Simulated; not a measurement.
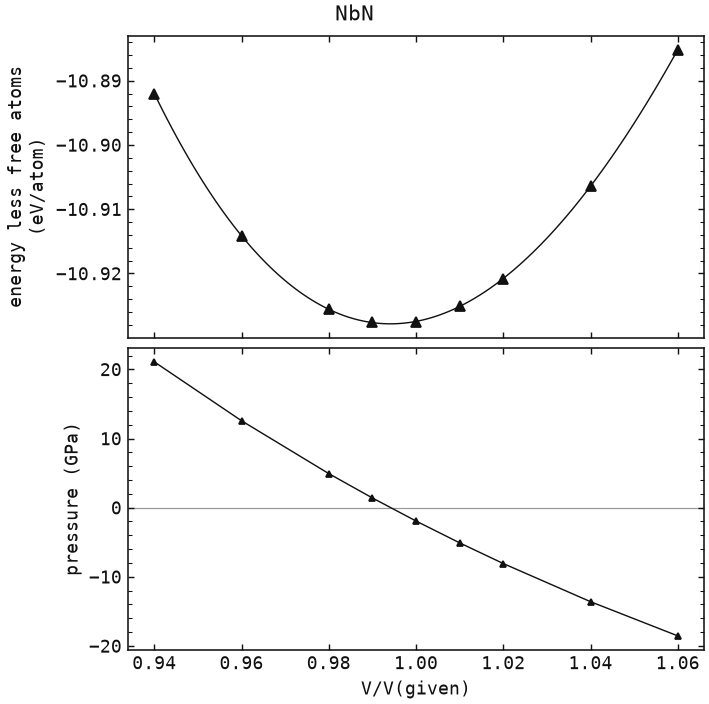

The picture above shows the energy less free atoms and pressure against V/V(given) for NbN, space group Fm-3m (No. 225).

Cell as given: a = 3.103 Å, b = 3.103 Å, c = 3.103 Å, α = 60.00°, β = 60.00°, γ = 60.00°; 2 atoms.

How it was computed, with an electronic-structure code: periodic Kohn-Sham DFT of a crystal at fixed atoms, scaled to the stated factor times the given cell; pressure positive in compression, energy less spherical unpolarised free atoms. Level: PBEsol.

```json
{"setting": "method", "value": "all-electron LAPW"}
{"setting": "relativity", "value": "scalar"}
{"setting": "k mesh", "value": "14×14×14"}
{"setting": "occupations", "value": "Fermi–Dirac"}
{"setting": "smearing width", "value": "0.08 eV"}
{"setting": "basis error target", "value": "1 (meV/atom)"}
{"setting": "nucleus", "value": "Gaussian"}
```

V(given) is 10.57 Å³/atom.

Give the values behind the plot as a table.

```json
{"V/V(given)": "0.94", "energy less free atoms (eV/atom)": "-10.8920", "pressure (GPa)": "21.1"}
{"V/V(given)": "0.96", "energy less free atoms (eV/atom)": "-10.9141", "pressure (GPa)": "12.6"}
{"V/V(given)": "0.98", "energy less free atoms (eV/atom)": "-10.9256", "pressure (GPa)": "4.9"}
{"V/V(given)": "0.99", "energy less free atoms (eV/atom)": "-10.9276", "pressure (GPa)": "1.4"}
{"V/V(given)": "1.00", "energy less free atoms (eV/atom)": "-10.9275", "pressure (GPa)": "-1.9"}
{"V/V(given)": "1.01", "energy less free atoms (eV/atom)": "-10.9251", "pressure (GPa)": "-5.1"}
{"V/V(given)": "1.02", "energy less free atoms (eV/atom)": "-10.9208", "pressure (GPa)": "-8.1"}
{"V/V(given)": "1.04", "energy less free atoms (eV/atom)": "-10.9064", "pressure (GPa)": "-13.6"}
{"V/V(given)": "1.06", "energy less free atoms (eV/atom)": "-10.8852", "pressure (GPa)": "-18.5"}
```

Timing: 9 timed runs behind this (inputs of 2 atoms) took 12 to 14 s of wall time each (median 13 s), on one thread of Intel Xeon 6975P-C (Granite Rapids). Launch command: `dft run input.yaml --threads 1 --pin off --max-ram 3072MiB --backend cpu --events-out ev --progress --plain --runs-dir out`. The hosts were shared, so the times are rough. The program was a development build.
